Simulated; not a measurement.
Single-point calculation of SrHfO$_{3}$

- system: SrHfO$_{3}$ (I4/mcm, 40 atoms in the cell)
- method: DFT PBEsol, scalar-relativistic, plane waves, PAW, no spin polarisation

The structure derives from a Materials Project entry. It belongs to a series of runs on one base structure; here: the perfect crystal in a cell of 40 atoms.

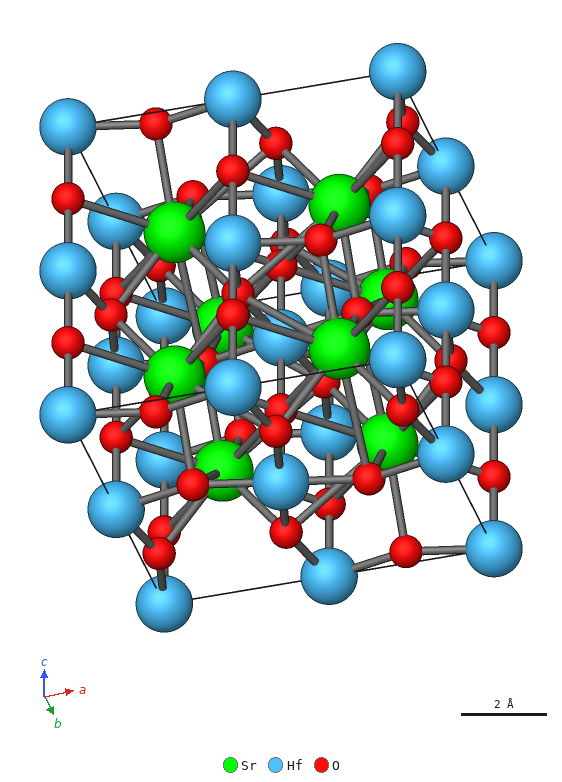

Figure 1. The input geometry (ball-and-stick view of the cell of the calculation, seen at an oblique angle). An atom can appear more than once, as a periodic image.

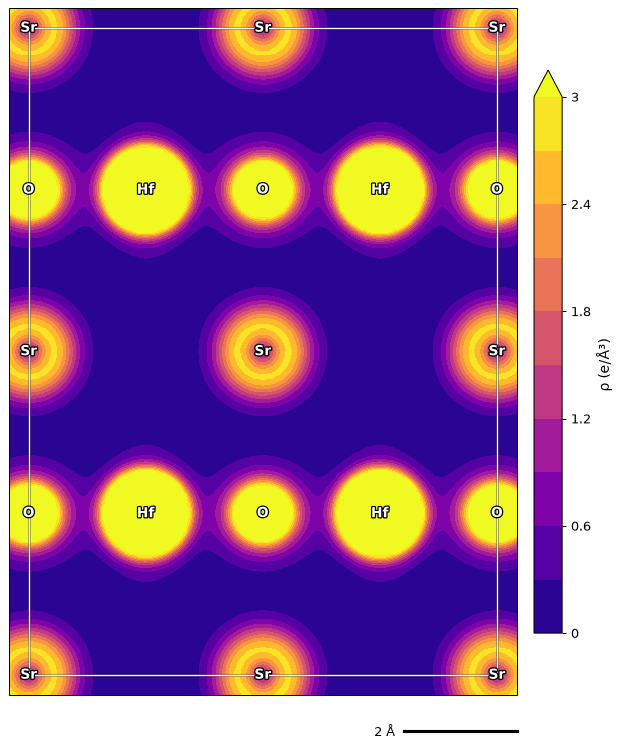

Figure 2. Valence charge density (pseudo) on the (110) plane of the calculation cell. Atoms in the plane: Sr, Hf and O. Hf–O (2.07 Å): the density is about 0.8 e/Å³ at the midpoint. Sr–O (2.86 Å): ρ is about 0.12 e/Å³ halfway. Away from the nuclei the density in this plane falls to 0.07 e/Å³ at its lowest. In a PAW calculation such maps are meaningful between the atoms, not at the nuclei.

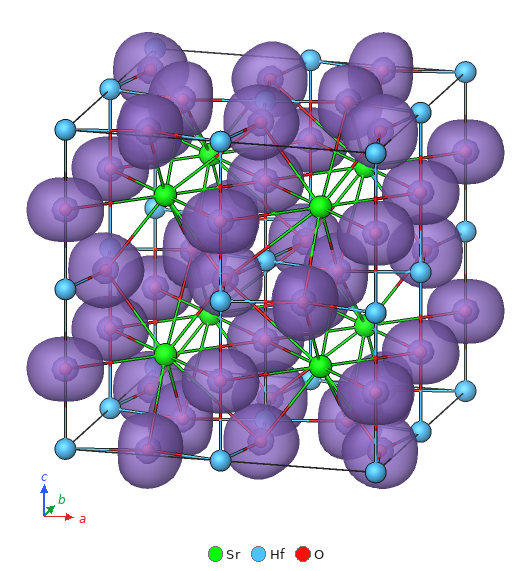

Figure 3. Isosurface of the electron localisation function at 0.65 (purple), seen slightly off an axis. Core shells and regions of very low density are left out. Sticks mark near contacts. The outline is the calculation cell. Profiles from the grid: Hf–O (2.07 Å): the ELF peaks at about 0.85 in the valence shell of O, 0.6 Å from its nucleus, and drops to about 0.20 between the two atoms. Sr–O (2.59 Å): the ELF is about 0.10 at the midpoint (two separate closed shells).

The input that produced these results follows, with the program's output.

Input file
```yaml
crystal:
  lattice:
    - [5.7148341653, 5.7148341653, 0.0]
    - [5.7148341653, -5.7148341653, 0.0]
    - [0.0, 0.0, -8.2708841155]
  atoms:
    - { symbol: Sr, position: [0.25, 0.75, 0.25] }
    - { symbol: Sr, position: [0.25, 0.25, 0.75] }
    - { symbol: Sr, position: [0.75, 0.25, 0.25] }
    - { symbol: Sr, position: [0.75, 0.75, 0.75] }
    - { symbol: Sr, position: [0.25, 0.25, 0.25] }
    - { symbol: Sr, position: [0.25, 0.75, 0.75] }
    - { symbol: Sr, position: [0.75, 0.75, 0.25] }
    - { symbol: Sr, position: [0.75, 0.25, 0.75] }
    - { symbol: Hf, position: [0.0, 0.5, 0.0] }
    - { symbol: Hf, position: [0.0, 0.0, 0.5] }
    - { symbol: Hf, position: [0.5, 0.0, 0.0] }
    - { symbol: Hf, position: [0.5, 0.5, 0.5] }
    - { symbol: Hf, position: [0.0, 0.0, 0.0] }
    - { symbol: Hf, position: [0.0, 0.5, 0.5] }
    - { symbol: Hf, position: [0.5, 0.5, 0.0] }
    - { symbol: Hf, position: [0.5, 0.0, 0.5] }
    - { symbol: O, position: [0.442601415, 0.25, 0.5] }
    - { symbol: O, position: [0.442601415, 0.75, 0.0] }
    - { symbol: O, position: [0.942601415, 0.75, 0.5] }
    - { symbol: O, position: [0.942601415, 0.25, 1.0] }
    - { symbol: O, position: [0.25, 0.557398585, 0.5] }
    - { symbol: O, position: [0.25, 0.057398585, 0.0] }
    - { symbol: O, position: [0.75, 0.057398585, 0.5] }
    - { symbol: O, position: [0.75, 0.557398585, 0.0] }
    - { symbol: O, position: [0.25, 0.442601415, 1.0] }
    - { symbol: O, position: [0.25, 0.942601415, 0.5] }
    - { symbol: O, position: [0.75, 0.942601415, 1.0] }
    - { symbol: O, position: [0.75, 0.442601415, 0.5] }
    - { symbol: O, position: [0.057398585, 0.75, 1.0] }
    - { symbol: O, position: [0.057398585, 0.25, 0.5] }
    - { symbol: O, position: [0.557398585, 0.25, 1.0] }
    - { symbol: O, position: [0.557398585, 0.75, 0.5] }
    - { symbol: O, position: [0.0, 0.5, 0.75] }
    - { symbol: O, position: [0.0, 0.0, 0.25] }
    - { symbol: O, position: [0.5, 0.0, 0.75] }
    - { symbol: O, position: [0.5, 0.5, 0.25] }
    - { symbol: O, position: [0.0, 0.5, 0.25] }
    - { symbol: O, position: [0.0, 0.0, 0.75] }
    - { symbol: O, position: [0.5, 0.0, 0.25] }
    - { symbol: O, position: [0.5, 0.5, 0.75] }
basis:
  ecutwfc: 420
  xc_grid: 2
kpoints:
  mp_grid: { grid: [2, 2, 2], shift: [0.5, 0.5, 0.5] }
hamiltonian:
  xc: pbesol
scf:
  occupations: { method: gaussian, width: 0.02 }
output:
  forces: true
  stress: true
  eigenvalues: true
  write_density: true
  write_potential: true
  elf: true
  volumetric_format: npy
```

Launched with:
```bash
dft run input.yaml --threads 8 --pin off --max-ram 16384MiB --backend cpu --events-out ev --progress --plain --runs-dir out
```

Log
```
Engine: dft, aarch64-unknown-linux-gnu
Pseudopotentials: kind: paw
Pseudopotential: Sr, paw, valence charge 10, recommended cutoff 420 eV (normal), Sr.paw
Pseudopotential: Hf, paw, valence charge 26, recommended cutoff 420 eV (normal), Hf.paw
Pseudopotential: O, paw, valence charge 6, recommended cutoff 420 eV (normal), O.paw
Functional definition: PBEsol
  exchange = pbesol_x
  correlation = pbesol_c
Crystal: 40 atoms, lattice volume = 540.243 Å³
Basis set: ecut = 420 eV, 10587 PW (Γ), exchange–correlation on 120×120×120 points (8 copies of the dense FFT grid, shifted against one another)
Bands: 260, of which v1, the nominal top of the filled ones, is band 216 counted from 1 (215 counted from 0)
Symmetry: 64 space group operations
Space group: I4/mcm (ITA 140), of the structure as read, at distance tolerance 8.1e-5 Å
k-points: 1 of 8
Non-local potential: Sr, projectors of the file, l = 0: 3, l = 1: 2, l = 2: 2
Non-local potential: Hf, projectors of the file, l = 0: 3, l = 1: 2, l = 2: 2, l = 3: 3
Non-local potential: O, projectors of the file, l = 0: 2, l = 1: 2, l = 2: 1
PAW form: soft (Blöchl's): semilocal exchange-correlation on the pseudo side does not see the compensation charge
PAW frozen core: Sr, regenerated for the run's functional, and the local potential with it (the file was generated under x = pbe(κ = 0.804, μ = 0.2195149727645171), c = pbe(β = 0.06672455060314922))
PAW frozen core: Hf, regenerated for the run's functional, and the local potential with it (the file was generated under x = pbe(κ = 0.804, μ = 0.2195149727645171), c = pbe(β = 0.06672455060314922))
PAW frozen core: O, regenerated for the run's functional, and the local potential with it (the file was generated under x = pbe(κ = 0.804, μ = 0.2195149727645171), c = pbe(β = 0.06672455060314922))
PAW one-centre angular grid: Sr, 110 points (default); XC on 64 Gauss nodes
PAW one-centre angular grid: Hf, 590 points (default); XC on 64 Gauss nodes
PAW one-centre angular grid: O, 110 points (default); XC on 64 Gauss nodes
Initial density: superposition of atomic densities (neutral atoms: chi_scale 0, normalization atom), corrected by the library's trained network
Initial wavefunctions: pseudopotential atomic-orbital guess
Functional: x = pbesol(κ = 0.804, μ = 0.12345679012345678), c = pbesol(β = 0.046)
SCF iter   1: F=—  HF=-166257.769160 eV  |F-HF|=—  |Δ(HF+E_count)|=         —  Δρ=1.71e-2  dr2=1.35e0  ethr=1.77e-3  ⟨swp⟩=7.0  Hψ=1079  notcnv=0  defer=23
preconditioner: auto → Resta (q_TF=auto, 2.628 Å⁻¹)  ε∞=4.4  [insulator: Δε(μ)=4.569 eV  Ē_g=17.763 eV  σ=0.020 eV  W_gap=1.00  n_scr=170 (ndim 8)  ℏωp=32.6 eV  f_vac=0.013  D(μ)=0.00/eV (n_scr^D=0)  ε∞_Penn≈4.4]
SCF iter   2: F=—  HF=-166257.461582 eV  |F-HF|=—  |Δ(HF+E_count)|=   3.08e-1  Δρ=3.71e-3  dr2=3.42e-2  ethr=3.12e-4  ⟨swp⟩=3.0  Hψ=476  notcnv=0  defer=38
SCF iter   3: F=—  HF=-166257.454868 eV  |F-HF|=—  |Δ(HF+E_count)|=   6.71e-3  Δρ=1.22e-3  dr2=5.06e-3  ethr=7.91e-6  ⟨swp⟩=2.0  Hψ=404  notcnv=0  defer=38
SCF iter   4: F=—  HF=-166257.455378 eV  |F-HF|=—  |Δ(HF+E_count)|=   5.10e-4  Δρ=4.88e-4  dr2=8.96e-4  ethr=1.17e-6  ⟨swp⟩=2.0  Hψ=395  notcnv=0  defer=38
SCF iter   5: F=—  HF=-166257.455070 eV  |F-HF|=—  |Δ(HF+E_count)|=   3.08e-4  Δρ=1.03e-4  dr2=4.46e-5  ethr=2.07e-7  ⟨swp⟩=3.0  Hψ=396  notcnv=0  defer=38
SCF iter   6: F=—  HF=-166257.455720 eV  |F-HF|=—  |Δ(HF+E_count)|=   6.50e-4  Δρ=3.49e-5  dr2=7.20e-6  ethr=1.03e-8  ⟨swp⟩=2.0  Hψ=438  notcnv=0  defer=38
SCF iter   7: F=—  HF=-166257.455719 eV  |F-HF|=—  |Δ(HF+E_count)|=   8.50e-7  Δρ=1.23e-5  dr2=8.26e-7  ethr=1.67e-9  ⟨swp⟩=2.0  Hψ=397  notcnv=0  defer=38
SCF iter   8: F=—  HF=-166257.455719 eV  |F-HF|=—  |Δ(HF+E_count)|=   7.97e-8  Δρ=1.15e-5  dr2=5.66e-7  ethr=2.31e-11  ⟨swp⟩=19.0  Hψ=2381  notcnv=0
SCF iter   9: F=-166257.455719 eV  HF=-166257.455719 eV  |F-HF|=4.05e-8  |Δ(HF+E_count)|=   8.74e-8  Δρ=3.76e-6  dr2=6.72e-8  ethr=2.31e-11  ⟨swp⟩=7.0  Hψ=1763  notcnv=0
SCF 1 converged in 9 iterations: F = -166257.455719 eV  dr2 = 6.72e-8
  greatest PAW one-centre occupation: 0.999 electrons in one spin orbital (limit 2), on the Hf atom at site 15 (counted from 0), in its partial waves of l = 0
SCF converged after 9 iterations
Free energy (F): -166257.455719 eV
Harris-Foulkes:  -166257.455719 eV  (|F-HF|=4.05e-8)
Internal energy: -166257.455719 eV  (E = F + TS)
E sigma→0 (E₀):  -166257.455719 eV
Fermi energy:    13.221238 eV
--- Per-component energies (eV) ---
  E_band       = -851.353684
  E_kinetic    = 9551.149856
  E_local      = -64323.743600  (includes V_loc(G=0)·N_el)
  E_nonlocal   = -7108.305594
  E_hartree    = 28277.127085
  E_xc         = -5520.751631
  E_vxc        = -5686.853822  (∫ρ·V_xc dr)
  E_paw        = -79275.469856  (= ΣΔE_a)
  E_vpaw       = 10162.065616  (= ΣTr[D̂ρ^β])
  E_aug_tail   = 0.059118  (compensation charges beyond the density's cutoff)
  E_ewald      = -47869.451518
  E_core_change = 11.930422  (= ΣΔE_core)
  E_smearing   = -0.000000  (= −TS)
  E_closure    = 0.000000  (closes the sum)
  Σ components = -166257.455719   (vs F -166257.455719, Δ=0.00e0)
--- Forces (eV/Å), atoms counted from 1 ---
  atom   1  Sr     0.00000000     0.00000000    -0.00000000
  atom   2  Sr     0.00000000    -0.00000000    -0.00000000
  atom   3  Sr     0.00000000     0.00000000    -0.00000000
  atom   4  Sr     0.00000000     0.00000000     0.00000000
  atom   5  Sr     0.00000000    -0.00000000    -0.00000000
  atom   6  Sr     0.00000000    -0.00000000     0.00000000
  atom   7  Sr     0.00000000    -0.00000000    -0.00000000
  atom   8  Sr     0.00000000     0.00000000     0.00000000
  atom   9  Hf    -0.00000000     0.00000000    -0.00000000
  atom  10  Hf    -0.00000000     0.00000000    -0.00000000
  atom  11  Hf    -0.00000000     0.00000000    -0.00000000
  atom  12  Hf    -0.00000000     0.00000000    -0.00000000
  atom  13  Hf    -0.00000000    -0.00000000    -0.00000000
  atom  14  Hf    -0.00000000     0.00000000    -0.00000000
  atom  15  Hf     0.00000000     0.00000000    -0.00000000
  atom  16  Hf    -0.00000000     0.00000000    -0.00000000
  atom  17  O      0.00143166     0.00143166    -0.00000000
  atom  18  O      0.00143166     0.00143166    -0.00000000
  atom  19  O      0.00143166     0.00143166    -0.00000000
  atom  20  O      0.00143166     0.00143166    -0.00000000
  atom  21  O     -0.00143166     0.00143166     0.00000000
  atom  22  O     -0.00143166     0.00143166     0.00000000
  atom  23  O     -0.00143166     0.00143166     0.00000000
  atom  24  O     -0.00143166     0.00143166     0.00000000
  atom  25  O      0.00143166    -0.00143166    -0.00000000
  atom  26  O      0.00143166    -0.00143166    -0.00000000
  atom  27  O      0.00143166    -0.00143166    -0.00000000
  atom  28  O      0.00143166    -0.00143166    -0.00000000
  atom  29  O     -0.00143166    -0.00143166     0.00000000
  atom  30  O     -0.00143166    -0.00143166     0.00000000
  atom  31  O     -0.00143166    -0.00143166     0.00000000
  atom  32  O     -0.00143166    -0.00143166     0.00000000
  atom  33  O     -0.00000000     0.00000000    -0.00000000
  atom  34  O      0.00000000     0.00000000    -0.00000000
  atom  35  O     -0.00000000     0.00000000    -0.00000000
  atom  36  O      0.00000000    -0.00000000    -0.00000000
  atom  37  O      0.00000000    -0.00000000     0.00000000
  atom  38  O     -0.00000000    -0.00000000     0.00000000
  atom  39  O      0.00000000     0.00000000     0.00000000
  atom  40  O      0.00000000     0.00000000     0.00000000
  max |Σ_I F_I| component: 1.04e-18 eV/Å
--- Stress (GPa, compression-positive) ---
       -0.061105      -0.000000      -0.000000
       -0.000000      -0.061105      -0.000000
       -0.000000       0.000000      -0.022091
  P = ⅓ Tr σ = -0.0481 GPa (-0.481 kbar)
--- Band table (eV) ---
  k-point 0: bands = ["-48.5343", "-48.5339", "-48.5336", "-48.5336", "-48.5332", "-48.5332", "-48.5329", "-48.5325", "-21.3452", "-21.3367", "-21.3366", "-21.3366", "-21.3262", "-21.3261", "-21.3261", "-21.3169", "-17.5210", "-17.5206", "-17.5206", "-17.5163", "-17.4927", "-17.4927", "-17.4917", "-17.4917", "-17.4916", "-17.4905", "-17.4879", "-17.4871", "-17.4191", "-17.4156", "-17.4156", "-17.4116", "-17.3824", "-17.3813", "-17.3794", "-17.3786", "-17.3782", "-17.3782", "-17.3748", "-17.3748",
      "-5.7920", "-5.7020", "-5.7020", "-5.6553", "-5.3509", "-5.3440", "-5.3440", "-5.2758", "-5.0250", "-4.9949", "-4.9949", "-4.9665", "-4.8391", "-4.8391", "-4.7553", "-4.7279", "-4.7038", "-4.7038", "-4.6265", "-4.5812", "-4.5670", "-4.5670", "-4.5063", "-4.5058", "-3.5493", "-3.4443", "-3.4407", "-3.4148", "-3.4148", "-3.3321", "-3.3203", "-3.3203", "-3.2569", "-3.2307", "-3.2029", "-3.1899", "-3.1899", "-3.1286", "-3.1132", "-3.1132",
      "-3.1079", "-3.0420", "-3.0225", "-3.0225", "-2.9207", "-2.7368", "-2.7168", "-2.7168", "1.6027", "1.6064", "1.6064", "1.6102", "1.6108", "1.6127", "1.6128", "1.6128", "1.6141", "1.6154", "1.6187", "1.6187", "1.6339", "1.6343", "1.6343", "1.6345", "1.6355", "1.6355", "1.6358", "1.6358", "1.6359", "1.6361", "1.6361", "1.6361", "1.6366", "1.6373", "1.6399", "1.6402", "1.6415", "1.6415", "1.6420", "1.6420",
      "1.6431", "1.6431", "1.6454", "1.6457", "1.6460", "1.6460", "1.6491", "1.6493", "1.6494", "1.6494", "1.6513", "1.6513", "1.6838", "1.6870", "1.6870", "1.6936", "1.6936", "1.6964", "1.6979", "1.7005", "1.7005", "1.7016", "1.7030", "1.7031", "7.1535", "7.1535", "7.1719", "7.3074", "7.3303", "7.3852", "7.3852", "7.4196", "7.4196", "7.5372", "7.6121", "7.6121", "7.6567", "7.6865", "7.6930", "7.7561",
      "7.9624", "7.9814", "8.2324", "8.3452", "8.3452", "8.4487", "8.5295", "8.5295", "8.6271", "8.6293", "8.6670", "8.6670", "8.7826", "8.8437", "8.8437", "8.9057", "8.9057", "8.9201", "9.0628", "9.0844", "9.0844", "9.0985", "9.1016", "9.5094", "9.5283", "9.6065", "9.6067", "9.6067", "9.8082", "9.8090", "9.8090", "9.9853", "9.9853", "10.0546", "10.1085", "10.1089", "10.1281", "10.1281", "10.2208", "10.2331",
      "10.2406", "10.2464", "10.2464", "10.3084", "10.3084", "10.3981", "10.4804", "10.4804", "10.6443", "10.6695", "10.6843", "10.7302", "10.7819", "10.7819", "10.8125", "10.8210", "15.6215", "15.6543", "15.9268", "15.9268", "16.0202", "16.2769", "16.6592", "16.6955", "16.8065", "16.8326", "16.9025", "16.9025", "17.0629", "17.0629", "17.1720", "17.1720", "17.3362", "17.3362", "17.5033", "17.5738", "17.6709", "17.6814", "17.7736", "17.8370",
      "17.8370", "17.8438", "17.8505", "17.8692", "18.1629", "18.1629", "18.4560", "18.4921", "18.4921", "18.5837", "18.6651", "18.6662", "18.6662", "18.8256", "18.8520", "18.8520", "18.8877", "18.9223", "19.1068", "19.1068"]
```

Summary

| quantity | value |
| --- | --- |
| outcome | converged |
| space group (tolerance 0.01 Å) | I4/mcm (140) |
| electrons treated | 432 |
| free energy | −166257.4557 eV |
| Fermi energy | 13.221 eV |
| gap on the k-point mesh | 4.80 eV |
| pressure | −0.05 GPa |
| largest force (length of the vector) | 0.002 eV/Å |
| hardware | 8 threads of Arm Neoverse N1, 24 GiB of memory available, shared host |
| wall time | 6.1 s (CPU time 39 s) |
| peak memory | 1 GiB |

Notes

Spin–orbit coupling is left out, which matters for Hf.
